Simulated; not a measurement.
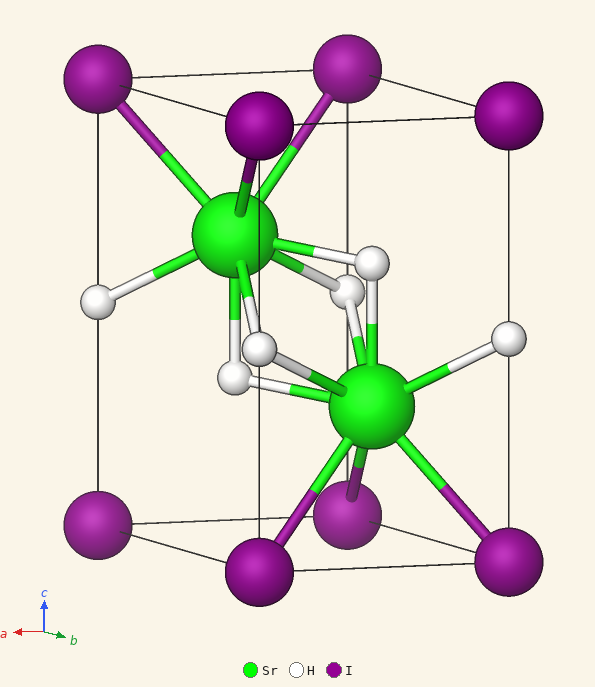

An orthographic ball-and-stick view of the structure, from a general direction. The conventional unit cell is outlined; an atom on or near a face, edge or corner is repeated at each equivalent position.

Sr2H3I, space group P-3m1 (No. 164), a = 4.25 Å, b = 4.25 Å, c = 7.72 Å, α = 90.00°, β = 90.00°, γ = 120.00°.

Method used: unnamed code, DFT PBE, scalar-relativistic, plane waves, PAW. It ran with a kinetic-energy cutoff of 420 eV, k-grid 6×6×4, Gaussian smearing of 0.02 eV, no spin polarisation.

> Is it conducting or gapped at this level?

A semiconductor at this level, with a gap of 2.09 eV on the k-mesh (the true edges may lie between mesh points, so the gap can be somewhat smaller).

Origin of the cell: a structure based on an entry of the Materials Project. The structure drawn was relaxed with DFT PBE, scalar-relativistic, plane waves, PAW.

The PBE cell relaxation behind this (6 atoms in its input) took 13 s (wall time) on 2 threads of Intel Xeon Platinum 8259CL (Skylake/Cascade Lake), with a peak memory of 0.56 GiB. The host was shared, and the program was a development build.
